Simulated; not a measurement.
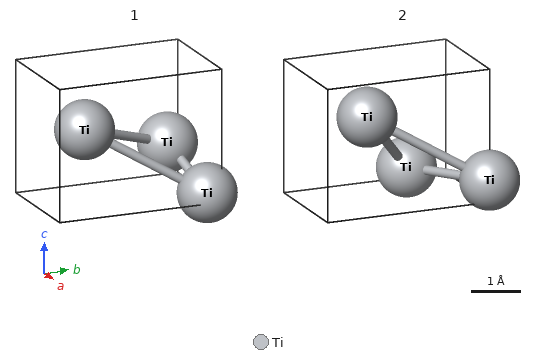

Two geometries of crystalline Ti (set up in P1), drawn at one scale. One is the start of a relaxation, the other its converged end. A ball-and-stick model of the cell of the calculation, seen slightly off an axis.

All numbers below come from an electronic-structure code, DFT PBEsol, scalar-relativistic, plane waves, PAW. (plane-wave cutoff 420 eV; k-point mesh 12 × 12 × 12; occupations gaussian; smearing width 0.15 eV; no spin polarisation; cell and atoms relaxed; force threshold 0.01 eV/Å; at most 80 steps)

Which one is relaxed?

Structure 2 is the relaxed one. After 10 accepted moves (12 points after the start) the energy has fallen by 995 meV per atom. The largest force component goes from 5.9 to 0.00032 eV/Å. Pressure: 16.50 GPa at the start and 0.00 GPa at the end. The SCF was repeated twice at an unchanged geometry on a basis and grid sized afresh for the cell, which shifted the energy by less than 0.05 meV per atom at most. The largest move relative to the cell is that of a Ti atom, 0.92 Å along [−3 −2 −3]. The drawn cell changes at constant volume: a unchanged at 4.515 Å, b 4.515 → 4.514 Å (0.0 %), c 2.799 → 2.800 Å (0.0 %). Near-neighbour distances that change, for instance: Ti–Ti 4.302 → 2.958 Å, Ti–Ti 2.504 → 3.825 Å, Ti–Ti 3.565 → 2.606 Å, Ti–Ti 2.058 → 2.959 Å. New near contacts form, among them: Ti–Ti (3.18 → 2.61 Å), Ti–Ti (3.56 → 2.61 Å), Ti–Ti (3.69 → 2.96 Å), Ti–Ti (4.30 → 2.96 Å). Among the angles between lasting bonds that change: Ti–Ti–Ti 150.1° → 99.5°, Ti–Ti–Ti 99.4° → 63.9°, Ti–Ti–Ti 118.6° → 90.0°. The space group (tolerance 0.01 Å) goes from P1 (No. 1) to P6/mmm (No. 191).

The PBEsol cell relaxation behind this (3 atoms in its input) needed 12 min of wall time on 2 threads of Arm Neoverse V2, with a peak memory of 1.1 GiB. Command: `dft run input.yaml --threads 2 --pin off --max-ram 5120MiB --backend cpu --events-out ev --progress --plain --runs-dir out`. The host was shared, so the time is rough. The program was a development build.
